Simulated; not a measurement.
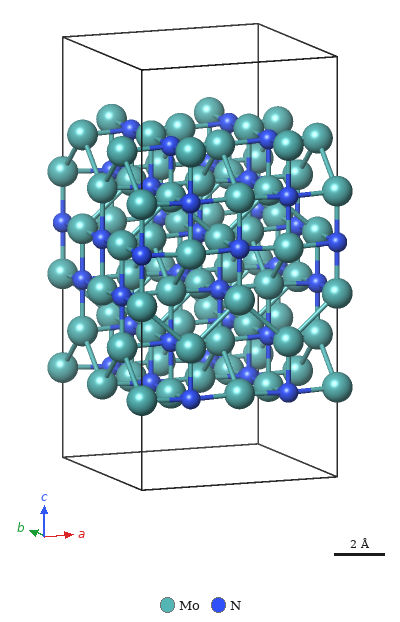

*The structure as given in the input (ball-and-stick view of the 2 × 2 repeat of the cell, with the vacuum cut short, seen slightly off an axis). An atom can appear more than once, as a periodic image.*

# Mo₂N: single-point calculation (part 1 of 2)

System: Mo₂N (slab, 18 atoms in the cell).
Method: DFT PBE, scalar-relativistic, plane waves, PAW, no spin polarisation.

The structure derives from an entry of the Crystallography Open Database. It belongs to a series of runs on one base structure; here: (0 0 1) slab cut from the bulk. Figures and captions count atoms from 1; the log counts them from 0 in places.

### What the program printed
```
Engine: dft, x86_64-unknown-linux-gnu
Pseudopotentials: kind: paw
Pseudopotential: Mo, paw, valence charge 14, recommended cutoff 420 eV (normal), Mo.paw
Pseudopotential: N, paw, valence charge 5, recommended cutoff 420 eV (normal), N.paw
Functional definition: PBE
  parameter kappa = 0.804
  parameter beta = 0.06672455060314922
  exchange = pbe_x(kappa = kappa, mu = beta*pi^2/3)
  correlation = pbe_c(beta = beta)
Crystal: 18 atoms, lattice volume = 456.062 Å³
Basis set: ecut = 420 eV, 8853 PW (Γ), exchange–correlation on 60×60×360 points (8 copies of the dense FFT grid, shifted against one another)
Bands: 119, of which v1, the nominal top of the filled ones, is band 99 counted from 1 (98 counted from 0)
Symmetry: 4 space group operations
k-points: 25 of 64
Non-local potential: Mo, projectors of the file, l = 0: 3, l = 1: 2, l = 2: 2, l = 3: 1
Non-local potential: N, projectors of the file, l = 0: 2, l = 1: 2, l = 2: 1
PAW form: soft (Blöchl's): semilocal exchange-correlation on the pseudo side does not see the compensation charge
PAW one-centre angular grid: Mo, 590 points (default); XC on 64 Gauss nodes
PAW one-centre angular grid: N, 110 points (default); XC on 64 Gauss nodes
Initial density: superposition of atomic densities (neutral atoms: chi_scale 0, normalization atom), corrected by the library's trained network
Initial wavefunctions: pseudopotential atomic-orbital guess
Functional: x = pbe(κ = 0.804, μ = 0.2195149727645171), c = pbe(β = 0.06672455060314922)
SCF iter   1: F=—  HF=-61776.250985 eV  |F-HF|=—  |Δ(HF+E_count)|=         —  Δρ=1.10e-2  dr2=8.01e0  ethr=1.77e-3  p=0.000 e·Å  D=1.32e-13 V/Å  ΔV_dip=-0.00 eV  dr2_dipole=1.63e-6  V_vac-E_F(+/−)=3.92/3.92 eV  ⟨swp⟩=7.7  Hψ=14471  notcnv=0
efield: sawtooth ramp at fractional position 0.9800 (placed from the atoms, in the widest stretch of the axis that holds none; the zero of the levels goes with the place), width 0.0400; the density the first Hamiltonian is built on has a dipole p = 0.000 e·Å; the dipole correction subtracts the counter field D = 1.32e-13 V/Å, which shifts the + side's vacuum level by -0.00 eV against the − side's; the planar-averaged density in the ramp window peaks in size at 8.7e-5 e/Å³
preconditioner: auto → LDOS  [metal: Δε(μ)=0.002 eV  Ē_g=6.448 eV  σ=0.100 eV  W_gap=0.01  n_scr=114 (ndim 8)  ℏωp=17.6 eV  f_vac=0.461  D(μ)=14.27/eV (n_scr^D=114)  β→1.0]
SCF iter   2: F=—  HF=-61776.116106 eV  |F-HF|=—  |Δ(HF+E_count)|=   1.35e-1  Δρ=4.96e-3  dr2=2.88e-1  ethr=1.77e-3  p=0.000 e·Å  D=1.40e-5 V/Å  ΔV_dip=-0.00 eV  dr2_dipole=1.69e-5  V_vac-E_F(+/−)=4.01/4.01 eV  ⟨swp⟩=1.5  Hψ=3451  notcnv=0  defer=68
SCF iter   3: F=—  HF=-61776.096994 eV  |F-HF|=—  |Δ(HF+E_count)|=   1.91e-2  Δρ=1.50e-3  dr2=4.93e-2  ethr=1.46e-4  p=-0.000 e·Å  D=-1.53e-5 V/Å  ΔV_dip=0.00 eV  dr2_dipole=8.32e-7  V_vac-E_F(+/−)=4.05/4.05 eV  ⟨swp⟩=2.1  Hψ=3946  notcnv=0  defer=247
SCF iter   4: F=—  HF=-61776.095289 eV  |F-HF|=—  |Δ(HF+E_count)|=   1.71e-3  Δρ=2.47e-4  dr2=1.90e-3  ethr=2.49e-5  p=0.000 e·Å  D=5.12e-6 V/Å  ΔV_dip=-0.00 eV  dr2_dipole=4.17e-8  V_vac-E_F(+/−)=4.08/4.08 eV  ⟨swp⟩=2.1  Hψ=3422  notcnv=0  defer=247
SCF iter   5: F=—  HF=-61776.095332 eV  |F-HF|=—  |Δ(HF+E_count)|=   4.31e-5  Δρ=1.15e-4  dr2=1.10e-4  ethr=9.58e-7  p=-0.000 e·Å  D=-2.39e-6 V/Å  ΔV_dip=0.00 eV  dr2_dipole=4.97e-8  V_vac-E_F(+/−)=4.10/4.10 eV  ⟨swp⟩=2.7  Hψ=4044  notcnv=0  defer=247
SCF iter   6: F=—  HF=-61776.095319 eV  |F-HF|=—  |Δ(HF+E_count)|=   1.28e-5  Δρ=6.88e-5  dr2=4.07e-5  ethr=5.56e-8  p=0.000 e·Å  D=6.55e-7 V/Å  ΔV_dip=-0.00 eV  dr2_dipole=1.87e-9  V_vac-E_F(+/−)=4.11/4.11 eV  ⟨swp⟩=2.8  Hψ=4855  notcnv=0  defer=247
SCF iter   7: F=—  HF=-61776.096137 eV  |F-HF|=—  |Δ(HF+E_count)|=   8.18e-4  Δρ=3.53e-5  dr2=6.86e-6  ethr=2.05e-8  p=0.000 e·Å  D=2.19e-7 V/Å  ΔV_dip=-0.00 eV  dr2_dipole=1.27e-9  V_vac-E_F(+/−)=4.11/4.11 eV  ⟨swp⟩=2.4  Hψ=4337  notcnv=0  defer=75
SCF iter   8: F=—  HF=-61776.096137 eV  |F-HF|=—  |Δ(HF+E_count)|=   1.93e-7  Δρ=6.75e-6  dr2=3.75e-7  ethr=3.46e-9  p=-0.000 e·Å  D=-4.31e-8 V/Å  ΔV_dip=0.00 eV  dr2_dipole=1.70e-10  V_vac-E_F(+/−)=4.12/4.12 eV  ⟨swp⟩=2.7  Hψ=4210  notcnv=0  defer=75
SCF iter   9: F=-61776.096137 eV  HF=-61776.096137 eV  |F-HF|=2.24e-8  |Δ(HF+E_count)|=   2.25e-7  Δρ=2.62e-6  dr2=6.90e-8  ethr=5.05e-11  p=0.000 e·Å  D=1.73e-7 V/Å  ΔV_dip=-0.00 eV  dr2_dipole=8.66e-11  V_vac-E_F(+/−)=4.12/4.12 eV  ⟨swp⟩=21.5  Hψ=27646  notcnv=0
SCF 1 converged in 9 iterations: F = -61776.096137 eV  dr2 = 6.90e-8
  greatest PAW one-centre occupation: 0.998 electrons in one spin orbital (limit 2), on the Mo atom at site 2 (counted from 0), in its partial waves of l = 0
```

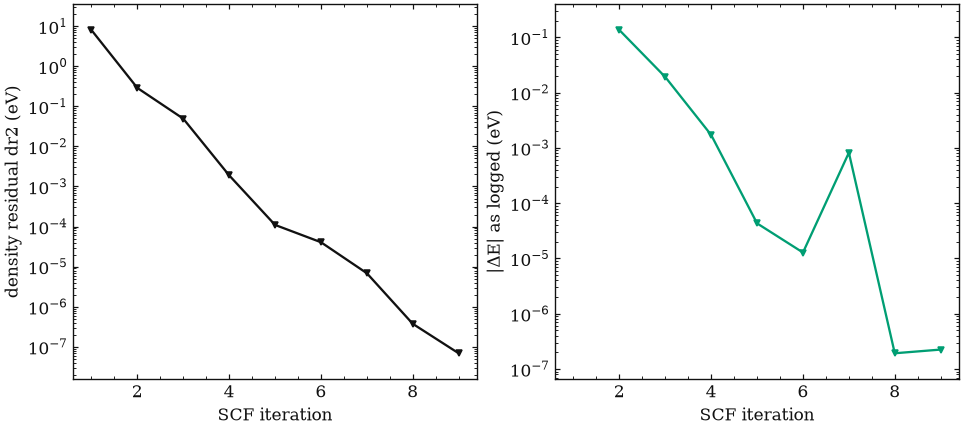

*Convergence of the self-consistent field: density residual dr2 and size of the energy change against the SCF iteration.*

The residual falls at every step.

```
WARN: The output density's exchange-correlation potential varies sharply where the density is thin. Do not read a vacuum level from v_tot or v_xc, or from such a field of the output density. On a cell that repeats whose density bears no net charge and no dipole along the vacuum's axis use v_es (v_loc + v_h of the components); under efield.dipole_correction with no amplitude use v_es + v_field, which holds any external_charges[].barrier, or the levels of the report's work_function block, which leave it out; under a non-zero efield.amplitude the vacuum is tilted and has no level; on a cell that repeats and bears such a dipole with no correction it is tilted too, and efield.dipole_correction with no amplitude gives each side of its ramp a level where efield: is served; in a cell that repeats whose density bears a net charge (total_charge, or a fill off its count) it is curved and has none; of a slab under crystal.periodic whose density bears no net charge use v_es, which has a level on each side, short of where the two are joined; of another it falls or rises all the way out and has none; of a slab beside external_charges read slab_vacuum_level instead, which it has where they leave it neutral. The grid or the basis barely resolves most such structure, and the values can differ between equally converged runs; as a rule a tighter scf.convergence.dr2_threshold does not remove it. Where the density itself ripples (under the LDA too) a higher basis.ecutwfc lessens it. The files hold the spikes' plane waves up to the density's cutoff. Files: v_tot_of_output_density and the like, and their columns of v_z.tsv (output.write_potential); v_xc_of_output_density and the like, and their columns of v_comp_z.tsv (output.write_potential_components). Measured: with its Gaussian average of σ = 0.25 Å subtracted twice, the exchange-correlation potential is over 0.1 eV at 1454 of the grid points where the equally averaged density (valence and model cores) is under 1e-3 e/Å³, and 0.533 eV at the most among them, at an averaged density of 1.8e-7 e/Å³. The input density's (outcome.potential() and, of a run that writes arrays, v_tot and v_xc) is over 0.1 eV, so measured, at 9 points of its own thin density, 0.135 eV at the most. See output.write_potential in the manual, Limitations
SCF converged after 9 iterations
Free energy (F): -61776.096137 eV
Harris-Foulkes:  -61776.096137 eV  (|F-HF|=2.24e-8)
Internal energy: -61776.020282 eV  (E = F + TS)
E sigma→0 (E₀):  -61776.058210 eV
Entropy (-TS):   -0.075855 eV (-4.214 meV/atom)
Fermi energy:    7.782296 eV
Dipole field:    D = 0.000008 V/Å  (p = 0.000021 e·Å, saw-weighted, corrected)
Work function:   Φ+ = 4.1175 eV   Φ− = 4.1178 eV
Levels:          The Fermi level and band energies are counted from a zero that moves with the ramp; work functions are not
--- Per-component energies (eV) ---
  E_band       = -3040.109270
  E_kinetic    = 6065.287396
  E_local      = -238141.245348  (includes V_loc(G=0)·N_el)
  E_nonlocal   = 1984.914146
  E_hartree    = 116042.029199
  E_xc         = -2554.110508
  E_vxc        = -3195.842288  (∫ρ·V_xc dr)
  E_paw        = -39175.941140  (= ΣΔE_a)
  E_vpaw       = -1837.270446  (= ΣTr[D̂ρ^β])
  E_aug_tail   = 0.001216  (compensation charges beyond the density's cutoff)
  E_efield     = 0.000000  (sawtooth field / dipole correction)
  E_vefield    = 0.000000  (∫n·V_field dr)
  E_ewald      = 94003.044757
  E_smearing   = -0.075855  (= −TS)
  E_closure    = -0.000000  (closes the sum)
  Σ components = -61776.096137   (vs F -61776.096137, Δ=0.00e0)
--- Forces (eV/Å), atoms counted from 1 ---
  atom   1  Mo     0.00000000     0.00000000     2.84842503
  atom   2  N      0.00000000     0.00000000    -1.61289798
  atom   3  Mo     0.00000000     0.00000000     0.89808220
  atom   4  Mo     0.00000000     0.00000000    -1.36624944
  atom   5  N      0.00000000     0.00000000    -0.38427710
  atom   6  Mo     0.00000000     0.00000000    -0.94751216
  atom   7  Mo     0.00000000     0.00000000    -0.00207968
  atom   8  N      0.00000000     0.00000000     0.20758660
  atom   9  Mo     0.00000000     0.00000000     0.41847942
  atom  10  Mo     0.00000000     0.00000000    -0.41847428
  atom  11  N      0.00000000     0.00000000    -0.20758206
  atom  12  Mo     0.00000000     0.00000000     0.00208332
  atom  13  Mo     0.00000000     0.00000000     0.94750391
  atom  14  N      0.00000000     0.00000000     0.38426597
  atom  15  Mo     0.00000000     0.00000000     1.36624168
  atom  16  Mo     0.00000000     0.00000000    -0.89807998
  atom  17  N      0.00000000     0.00000000     1.61291053
  atom  18  Mo     0.00000000     0.00000000    -2.84842855
  max |Σ_I F_I| component: 2.57e-6 eV/Å
--- Stress (GPa, compression-positive) ---
       -5.173215       0.000000       0.000000
        0.000000      -4.802533       0.000000
        0.000000       0.000000      -2.322571
  P = ⅓ Tr σ = -4.0994 GPa (-40.994 kbar)
--- Band table (eV; the first three rows and the last of 25) ---
  k-point 0: bands = ["-53.9130", "-53.8749", "-53.8381", "-53.7953", "-53.7824", "-53.7588", "-53.7401", "-53.7400", "-53.6930", "-53.6831", "-53.4494", "-53.4493", "-28.4211", "-28.4124", "-28.3844", "-28.3196", "-28.3191", "-28.2789", "-28.1959", "-28.1842", "-28.1822", "-28.0893", "-28.0770", "-28.0374", "-28.0210", "-27.9951", "-27.9473", "-27.9378", "-27.9139", "-27.8811", "-27.8114", "-27.8102", "-27.8049", "-27.7851", "-27.7173", "-27.7000", "-27.6671", "-27.6580", "-27.6557", "-27.4672", "-27.4486", "-27.4402", "-27.4267", "-27.4191", "-27.3379", "-27.3219", "-27.2778", "-27.2765", "-9.5972", "-9.4470", "-9.2776", "-9.1457", "-8.3364", "-8.3356", "0.9719", "1.1296", "1.2642", "1.5080", "1.9936", "2.0375", "2.0809", "2.2576", "2.2663", "2.3676", "2.5797", "2.5819", "2.8034", "2.8206", "2.8469", "2.8959", "2.9238", "3.0407", "3.2964", "3.3894", "3.7659", "3.7902", "4.0282", "4.0603", "4.1094", "4.1203", "4.1911", "4.4220", "4.6082", "4.9436", "5.1246", "5.3961", "5.7035", "6.0677", "6.0720", "6.1702", "6.2195", "6.4206", "6.7732", "6.8389", "7.3211", "7.4375", "7.4752", "7.4953", "7.6108", "7.7131", "7.8145", "7.9061", "7.9795", "8.2783", "8.3842", "8.4082", "8.5585", "8.7473", "8.9367", "9.1932", "9.2642", "9.3819", "9.3977", "9.4641", "9.5866", "9.9054", "10.0025", "10.1294", "10.2040"]
```

Time and hardware: the PBE single point behind this (18 atoms in its input) took 92 s of wall time on 2 threads of AMD EPYC 7B13 (Zen 3), with a peak memory of 1.5 GiB. The command was `dft run input.yaml --threads 2 --pin off --max-ram 5120MiB --backend cpu --events-out ev --progress --plain --runs-dir out`. The host was shared, and the program was a development build.
